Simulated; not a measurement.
Field-gradient calculation, with input and output: V2H

- system: V2H (C2/m, 3 atoms in the cell)
- method: DFT, PBEsol, all-electron PAW with datasets made for the crystal, scalar-relativistic, no spin polarisation

The structure derives from a Materials Project entry. It belongs to a series of runs on one base structure; here: shortest bond scaled by 1, crystal datasets.

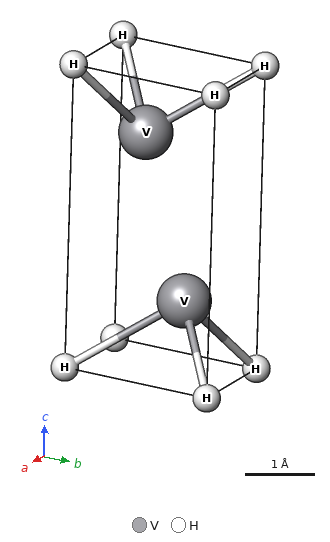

**Figure 1.** The structure (ball-and-stick view of the cell of the calculation, seen slightly off an axis). An atom can appear more than once, as a periodic image.

**Input file**
```yaml
crystal:
  lattice:
    - [2.2134513256, -1.46954831, 0.0]
    - [2.2134513256, 1.46954831, 0.0]
    - [-0.5645115666, 0.0, 4.3928436016]
  atoms:
    - { symbol: V, position: [0.26961029, 0.26961029, 0.73227002] }
    - { symbol: V, position: [0.73038971, 0.73038971, 0.26772998] }
    - { symbol: H, position: [0.0, 0.0, 0.0] }
kpoints:
  mp_grid: { grid: [11, 11, 6] }
scf:
  occupations: { method: fermi_dirac, width: 0.05 }
hamiltonian:
  xc: pbesol
  pseudopotentials: { kind: all_electron, datasets: crystal }
output:
  forces: true
  stress: true
  eigenvalues: true
  efg: { contact_densities: true }
```

Machine: 1 thread of Intel Xeon (Granite Rapids), 32 GiB of memory available, shared host.

Launch command:
```bash
dft run input.yaml --threads 1 --pin off --max-ram 3072MiB --backend cpu --events-out ev --progress --plain --runs-dir out
```

**What the program printed**
```
hamiltonian.pseudopotentials.datasets: crystal makes datasets for this crystal and solves the spheres of its atoms anew in each pass: cutoff 380.0 eV, the density's 1520.0 eV; recipe d973036f0c27.33, for an error of 0.50 meV an atom under PBE, 1.5 meV for the cell; an energy difference from a run of another recipe may be off by several times the error for the cell, under r2SCAN by more, where some 0.1 meV an atom stays at smaller errors; H in spheres of 0.619 Å, 1 of its electrons in bands; V in spheres of 1.159 Å, 13 of its electrons in bands
band count auto-derived: 22 (N_el = 27.0; filled up to band 14; 18 by the electrons, moments and atoms)
Engine: dft, x86_64-unknown-linux-gnu
Pseudopotentials: kind: all_electron
Pseudopotential: V, paw, valence charge 13, recommended cutoff 380 eV (normal), crystal/all_electron/pbesol/scalar/gaussian/V, Koelling and Harmon's equation, gaussian nucleus
Pseudopotential: H, paw, valence charge 1, recommended cutoff 380 eV (normal), crystal/all_electron/pbesol/scalar/gaussian/H, Koelling and Harmon's equation, gaussian nucleus
Functional definition: PBEsol
  exchange = pbesol_x
  correlation = pbesol_c
Crystal: 3 atoms, lattice volume = 28.578 Å³
Basis set: ecut = 380 eV, 481 PW (Γ), exchange–correlation on 36×36×60 points (8 copies of the dense FFT grid, shifted against one another)
Bands: 22, of which v1, the nominal top of the filled ones, is band 14 counted from 1 (13 counted from 0)
Symmetry: 4 space group operations
Space group: C2/m (ITA 12), of the structure as read, at distance tolerance 3.1e-5 Å
k-points: 204 of 726
Non-local potential: V, projectors of the file, l = 0: 2, l = 1: 2, l = 2: 2
Non-local potential: H, projectors of the file, l = 0: 1, l = 1: 1
PAW form: soft (Blöchl's): semilocal exchange-correlation on the pseudo side does not see the compensation charge
PAW one-centre angular grid: V, 590 points (default); XC on its mesh's 1889 points in the sphere
PAW one-centre angular grid: H, 110 points (default); XC on its mesh's 1999 points in the sphere
Initial density: superposition of atomic densities (neutral atoms: chi_scale 0, normalization atom)
Initial wavefunctions: pseudopotential atomic-orbital guess
Functional: x = pbesol(κ = 0.804, μ = 0.12345679012345678), c = pbesol(β = 0.046)
iter 1 solved again at ethr=4.47e-2 eV; its pass at ethr=1.00e-1 eV (dr2=1.21e1 eV) is discarded
SCF iter   1: F=—  HF=-51629.839125 eV  |F-HF|=—  |Δ(HF+E_count)|=         —  Δρ=2.12e-1  dr2=1.21e1  ethr=4.47e-2  ⟨swp⟩=2.0  Hψ=23805  notcnv=0
preconditioner: auto → none  [metal: Δε(μ)=0.011 eV  Ē_g=7.765 eV  σ=0.050 eV  W_gap=0.05  n_scr=6 (ndim 8)  ℏωp=23.0 eV  f_vac=0.000  D(μ)=1.52/eV (n_scr^D=20)  sad-step TF]
SCF iter   2: F=—  HF=-51626.681118 eV  |F-HF|=—  |Δ(HF+E_count)|=    3.16e0  Δρ=7.10e-2  dr2=1.46e0  ethr=4.47e-2  ⟨swp⟩=3.0  Hψ=10348  notcnv=0
iter 3 solved again at ethr=1.29e-4 eV; its pass at ethr=5.42e-3 eV (dr2=3.47e-2 eV) is discarded
SCF iter   3: F=—  HF=-51626.097019 eV  |F-HF|=—  |Δ(HF+E_count)|=   5.84e-1  Δρ=1.65e-2  dr2=3.51e-2  ethr=1.29e-4  ⟨swp⟩=2.0  Hψ=21713  notcnv=0  defer=6
SCF iter   4: F=—  HF=-51626.169484 eV  |F-HF|=—  |Δ(HF+E_count)|=   7.25e-2  Δρ=1.27e-2  dr2=6.54e-2  ethr=1.29e-4  ⟨swp⟩=3.4  Hψ=11341  notcnv=0  defer=8
SCF iter   5: F=—  HF=-51626.161502 eV  |F-HF|=—  |Δ(HF+E_count)|=   7.98e-3  Δρ=5.32e-3  dr2=5.51e-3  ethr=1.29e-4  ⟨swp⟩=3.3  Hψ=10757  notcnv=0  defer=5
SCF iter   6: F=—  HF=-51626.164550 eV  |F-HF|=—  |Δ(HF+E_count)|=   3.05e-3  Δρ=4.28e-4  dr2=4.13e-5  ethr=2.04e-5  ⟨swp⟩=2.8  Hψ=7700  notcnv=0
SCF iter   7: F=—  HF=-51626.164578 eV  |F-HF|=—  |Δ(HF+E_count)|=   2.81e-5  Δρ=2.14e-4  dr2=1.14e-5  ethr=1.53e-7  ⟨swp⟩=3.0  Hψ=11271  notcnv=0
SCF iter   8: F=—  HF=-51626.164576 eV  |F-HF|=—  |Δ(HF+E_count)|=   2.61e-6  Δρ=2.28e-5  dr2=1.22e-7  ethr=4.23e-8  ⟨swp⟩=3.0  Hψ=7772  notcnv=0
SCF iter   9: F=-51626.164576 eV  HF=-51626.164576 eV  |F-HF|=1.32e-9  |Δ(HF+E_count)|=   3.04e-9  Δρ=3.97e-6  dr2=3.14e-9  ethr=4.53e-10  ⟨swp⟩=3.0  Hψ=8830  notcnv=0
SCF 1 converged in 9 iterations: F = -51626.164573 eV  dr2 = 3.14e-9
  Residual-converged pass: ⟨swp⟩=3.1  Hψ=8732  notcnv=0  max |occ|·‖R‖ = 6.4e-6 eV (tolerance 6.5e-6 eV)  dr2=3.10e-9  dr2_onsite=2.68e-9  max |Δocc| = 9.6e-10
  greatest PAW one-centre occupation: 0.994 electrons in one spin orbital (limit 2), on the V atom at site 1 (counted from 0), in its partial waves of l = 0
```

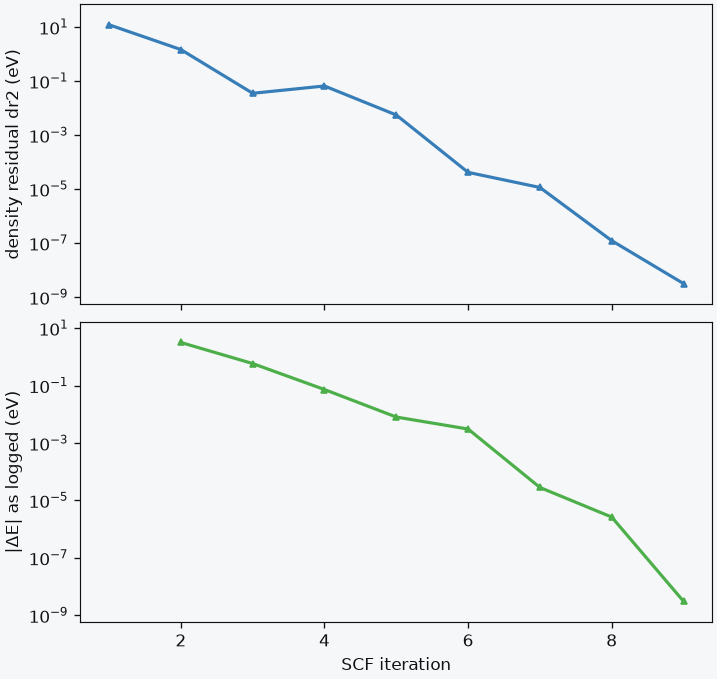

**Figure 2.** Convergence of the self-consistent field: density residual dr2 and size of the energy change against the SCF iteration. The residual falls almost steadily, with no more than small rises.

```
SCF converged after 9 iterations
Free energy (F): -51626.164573 eV
Harris-Foulkes:  -51626.164573 eV  (|F-HF|=1.32e-9)
Internal energy: -51626.146618 eV  (E = F + TS)
E sigma→0 (E₀):  -51626.155595 eV
Entropy (-TS):   -0.017955 eV (-5.985 meV/atom)
Past the cutoff: the bands carry plane waves up to 1.75 times it, of which those up to 1.5 times it add -0.000217 eV an atom, each by itself; the spheres take 0.000130 eV an atom off the energy for waves past 1.75 times it
By the cutoff:   a pressure is off by up to 0.007 GPa (1.2 times the spheres' own share and the shells' term, over an atom's volume, and 0.004 GPa: a bound that held against runs at twice the plane waves)
Past the cutoffs: a stress includes 0.0016 GPa for waves and charges beyond them, in addition to the slope of what the spheres take
In the spheres:  the bands' charges fall short by 1.8e-7 e at most (sound up to 1e-3)
Fermi energy:    16.634608 eV
--- Per-component energies (eV) ---
  E_band       = -282.319408
  E_kinetic    = 443.792336
  E_local      = -1685.986441  (includes V_loc(G=0)·N_el)
  E_nonlocal   = 19.145927
  E_hartree    = 825.808556
  E_xc         = -156.598977
  E_vxc        = -204.699223  (∫ρ·V_xc dr)
  E_paw        = -52231.025291  (= ΣΔE_a)
  E_vpaw       = -4616.779785  (= ΣTr[D̂ρ^β])
  E_ewald      = -2951.873198
  E_smearing   = -0.017955  (= −TS)
  E_closure    = 4110.590470  (closes the sum)
  Σ components = -51626.164573   (vs F -51626.164573, Δ=0.00e0)
  The terms above E_closure are by the made datasets' own strengths, without shells solved beside the bands.
--- Forces (eV/Å), atoms counted from 1 ---
  atom   1  V      0.03686619     0.00000000    -0.04076445
  atom   2  V     -0.03686619     0.00000000     0.04076445
  atom   3  H      0.00000000     0.00000000     0.00000000
  max |Σ_I F_I| component: 0.00e0 eV/Å
--- Stress (GPa, compression-positive) ---
       -4.789349       0.000000       0.273585
        0.000000      -4.494946       0.000000
        0.273585       0.000000      -4.398218
  P = ⅓ Tr σ = -4.5608 GPa (-45.608 kbar)
--- PAW observables at the nuclei: V_zz in 10²¹ V/m², potentials from the cell's mean, atoms counted from 1 ---
  atom   1  V  V_zz =    +0.649318   η = 0.2552   by run symmetry: allowed
            electrostatic potential = -2695.627330 V   contact ρ = 65893.661098 e/Å³
  atom   2  V  V_zz =    +0.649318   η = 0.2552   by run symmetry: allowed
            electrostatic potential = -2695.627330 V   contact ρ = 65893.661098 e/Å³
  atom   3  H  V_zz =    +1.136115   η = 0.0088   by run symmetry: allowed
            electrostatic potential = -49.248342 V   contact ρ = 2.777565 e/Å³
--- Band table (eV; the first three rows and the last of 204) ---
  k-point 0: bands = ["-47.0291", "-46.8473", "-21.3515", "-20.7289", "-20.5290", "-20.5220", "-20.4995", "-20.4849", "7.3560", "13.1674", "15.1828", "15.6320", "16.6462", "16.7828", "17.3185", "17.9160", "18.2023", "18.8493", "19.0966", "20.1764"]
  k-point 1: bands = ["-47.0198", "-46.8568", "-21.3024", "-20.7188", "-20.5641", "-20.5269", "-20.5128", "-20.4954", "7.5326", "12.8934", "15.1173", "15.6989", "16.7083", "16.7898", "17.3133", "17.9600", "18.1531", "18.7515", "19.0699", "19.9450"]
  k-point 2: bands = ["-46.9970", "-46.8802", "-21.1734", "-20.6983", "-20.6948", "-20.5342", "-20.5201", "-20.5085", "7.9523", "12.2190", "15.1399", "15.8880", "16.6275", "16.7820", "17.5532", "17.9288", "18.1540", "18.5549", "18.9948", "19.3869"]
  k-point 203: bands = ["-46.8437", "-46.7678", "-21.2312", "-21.1360", "-20.9783", "-20.9425", "-20.7455", "-20.6482", "10.3794", "14.1749", "14.5889", "14.8493", "16.3475", "16.8286", "17.6319", "18.4925", "19.7137", "19.7485", "21.6908", "21.7788"]
```

**Summary**

```tsv
quantity	value
outcome	converged
space group (tolerance 0.01 Å)	C2/m (12)
electrons in bands (core shells apart)	27
free energy	−51626.1646 eV
Fermi energy	16.635 eV
pressure	−4.56 GPa
field gradient V_zz (10²¹ V/m²)	V 0.65, V 0.65, H 1.14
largest force (length of the vector)	0.055 eV/Å
wall time	18 s
peak memory	0.83 GiB
```

**Remarks**

The run has no spin polarisation, so a magnetic state may lie lower.
